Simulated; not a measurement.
**A series of single points on Bi2Se3**

System: Bi2Se3 (P1, 5 atoms in the cell).
Method: DFT PBE, scalar-relativistic, plane waves, PAW, no spin polarisation.

The 5 runs differ only in the geometry, by a shift of atoms along one path in a fixed cell. The shift s is measured from run 3: Bi1 moves along the Cartesian direction (0.00, 1.00, 0.00). The structure derives from an entry of the Crystallography Open Database.

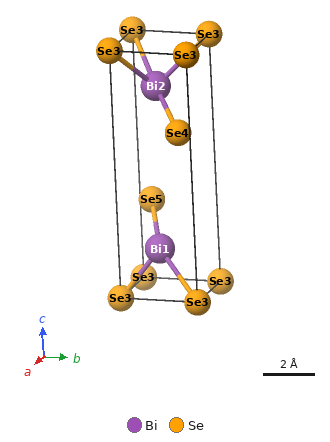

Figure 1. The structure of run 3 (ball-and-stick view of the cell of the calculation, set on other vectors, seen slightly off an axis; atoms are numbered from 1 in the order of the input). An atom can appear more than once, as a periodic image.

## Input of run 3
```yaml
crystal:
  lattice:
    - [2.0936564891, 1.2087731376, 10.4340296434]
    - [-2.0936564891, 1.2087731376, 10.4340296434]
    - [0.0, -2.4175462751, 10.4340296434]
  atoms:
    - { symbol: Bi, position: [0.2523041908, 0.5388841542, 0.3955941725] }
    - { symbol: Bi, position: [0.6044058275, 0.6044058275, 0.6044058275] }
    - { symbol: Se, position: [0.0, 0.0, 0.0] }
    - { symbol: Se, position: [0.2210304535, 0.2210304535, 0.2210304535] }
    - { symbol: Se, position: [0.7789695465, 0.7789695465, 0.7789695465] }
basis:
  ecutwfc: 420
kpoints:
  mp_grid: { grid: [6, 6, 6] }
hamiltonian:
  xc: pbe
scf:
  occupations: { method: gaussian, width: 0.05 }
output:
  forces: true
  stress: true
  eigenvalues: true
```

Command:
```bash
dft run input.yaml --threads 2 --pin off --max-ram 5120MiB --backend cpu --events-out ev --progress --plain --runs-dir out
```

Run 4 differs from it as follows:
```diff
-    - { symbol: Bi, position: [0.2523041908, 0.5388841542, 0.3955941725] }
+    - { symbol: Bi, position: [0.2936684456, 0.5802484089, 0.312865663] }
```

## Results, with one run withheld

```csv
run,shift s of Bi1 (Å),"free energy per atom, from the lowest run given (meV)",pressure (GPa),gap on the mesh (eV),force along the path (eV/Å)
1,−0.6000,207.74,6.35,0.63,2.891
2,−0.3000,68.41,3.92,0.69,1.730
3,0.0000,0.00,2.62,0.67,0.548
4,0.3000,?,?,?,?
5,0.6000,107.05,4.57,0.51,−2.641
```

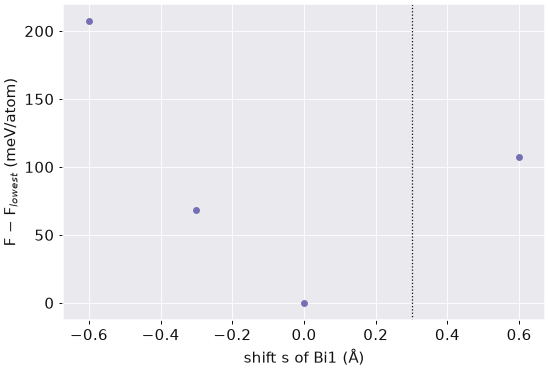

Figure 2. Free energy per atom of the runs given; the dotted line marks run 4.

What should run 4 give?

A quadratic polynomial in the coordinate, fitted to the 4 runs given, misses them by at most 2.26 meV per atom. With x = s + 0.0750, it reads F = 10.498 − 149.84 x + 433.28 x² (meV per atom). At run 4 it gives 15.24 meV per atom, and the run itself gives 6.27. The slope of the fit gives a force −dF/ds of −0.876 eV/Å along the path (summed over the atoms that move), and the printed forces give −0.816 eV/Å. The fit has its minimum at s = 0.0979 Å. The fit misses that run by 8.97 meV per atom. The gap on the mesh lies between 0.51 eV (run 5) and 0.69 eV (run 2); run 4 has 0.65 eV. These are gaps of this functional on this mesh, which can miss the band edges; they aren't the measured gap.

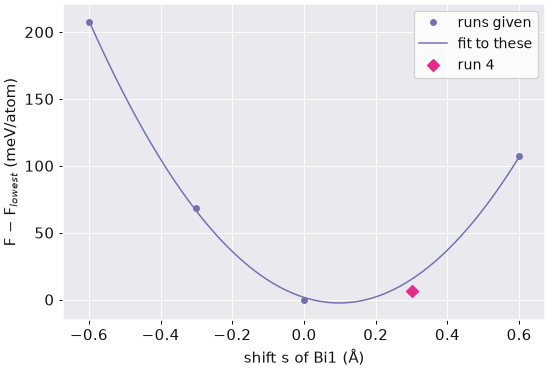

Figure 3. The fit and the withheld run.

## Output, shortened to warnings, some set-up lines, iterations and results (run 4)
```
Basis set: ecut = 420 eV, 3059 PW (Γ), FFT grids on a1−a3, a2−a3, a3, exchange–correlation on 60×60×144 points (8 copies of the dense FFT grid, shifted against one another)
Symmetry: 1 space group operations
k-points: 112 of 216 (time reversal used)
Initial density: superposition of atomic densities (neutral atoms: chi_scale 0, normalization atom), corrected by the library's trained network
[...]
SCF iter   1: F=—  HF=-41201.697664 eV  |F-HF|=—  |Δ(HF+E_count)|=         —  Δρ=1.71e-3  dr2=1.80e-2  ethr=1.77e-3  ⟨swp⟩=8.2  Hψ=21729  notcnv=0  defer=13
SCF iter   2: F=—  HF=-41201.695202 eV  |F-HF|=—  |Δ(HF+E_count)|=   2.46e-3  Δρ=8.80e-4  dr2=2.96e-3  ethr=2.31e-5  ⟨swp⟩=2.0  Hψ=9275  notcnv=0  defer=142
SCF iter   3: F=—  HF=-41201.694979 eV  |F-HF|=—  |Δ(HF+E_count)|=   2.23e-4  Δρ=4.73e-4  dr2=4.02e-4  ethr=3.79e-6  ⟨swp⟩=2.5  Hψ=8003  notcnv=0  defer=40
SCF iter   4: F=—  HF=-41201.695110 eV  |F-HF|=—  |Δ(HF+E_count)|=   1.31e-4  Δρ=1.53e-4  dr2=4.62e-5  ethr=5.16e-7  ⟨swp⟩=2.0  Hψ=7627  notcnv=0  defer=40
SCF iter   5: F=—  HF=-41201.695133 eV  |F-HF|=—  |Δ(HF+E_count)|=   2.34e-5  Δρ=4.79e-5  dr2=4.92e-6  ethr=5.92e-8  ⟨swp⟩=2.3  Hψ=7722  notcnv=0  defer=40
SCF iter   6: F=—  HF=-41201.695138 eV  |F-HF|=—  |Δ(HF+E_count)|=   4.81e-6  Δρ=1.40e-5  dr2=6.43e-7  ethr=6.31e-9  ⟨swp⟩=2.0  Hψ=7770  notcnv=0  defer=40
SCF iter   7: F=—  HF=-41201.695139 eV  |F-HF|=—  |Δ(HF+E_count)|=   4.58e-7  Δρ=6.09e-6  dr2=1.24e-7  ethr=1.28e-10  ⟨swp⟩=8.5  Hψ=22933  notcnv=0
SCF iter   8: F=-41201.695139 eV  HF=-41201.695139 eV  |F-HF|=5.14e-9  |Δ(HF+E_count)|=   9.52e-8  Δρ=2.40e-6  dr2=1.84e-8  ethr=1.28e-10  ⟨swp⟩=4.6  Hψ=19715  notcnv=0
SCF 1 converged in 8 iterations: F = -41201.695139 eV  dr2 = 1.84e-8
SCF converged after 8 iterations
Free energy (F): -41201.695139 eV
Harris-Foulkes:  -41201.695139 eV  (|F-HF|=5.14e-9)
Internal energy: -41201.695139 eV  (E = F + TS)
E sigma→0 (E₀):  -41201.695139 eV
Fermi energy:    7.505397 eV
--- Per-component energies (eV) ---
  E_band       = -1455.888448
  E_kinetic    = 958.378902
  E_local      = -11621.212663  (includes V_loc(G=0)·N_el)
  E_nonlocal   = -663.816318
  E_hartree    = 5184.606020
  E_xc         = -616.425197
  E_vxc        = -584.060280  (∫ρ·V_xc dr)
  E_paw        = -27059.130025  (= ΣΔE_a)
  E_vpaw       = 85.611599  (= ΣTr[D̂ρ^β])
  E_aug_tail   = -0.002609  (compensation charges beyond the density's cutoff)
  E_ewald      = -7384.093248
  E_smearing   = -0.000000  (= −TS)
  E_closure    = 0.000000  (closes the sum)
  Σ components = -41201.695139   (vs F -41201.695139, Δ=0.00e0)
--- Forces (eV/Å), atoms counted from 1 ---
  atom   1  Bi     1.86888714    -0.81564632     0.08407524
  atom   2  Bi    -0.19692374     0.09460725    -0.05506007
  atom   3  Se    -0.94577366     0.56271964    -0.95727491
  atom   4  Se     0.14204852    -0.07026429     0.02183126
  atom   5  Se    -0.86824305     0.22858647     0.90640039
  max |Σ_I F_I| component: 2.81e-5 eV/Å
--- Stress (GPa, compression-positive) ---
        2.738960      -0.222554       0.525814
       -0.222554       2.169278      -0.755709
        0.525813      -0.755709       3.412861
  P = ⅓ Tr σ = 2.7737 GPa (27.737 kbar)
```

Notes: Spin–orbit coupling is left out, which matters for Bi.

Timing: 5 timed runs behind this (PBE single point; inputs of 5 atoms) needed 18 to 20 s of wall time each (median 19 s), on 2 threads of Intel Xeon 6975P-C (Granite Rapids). The hosts were shared, so the times are rough. The program was a development build.
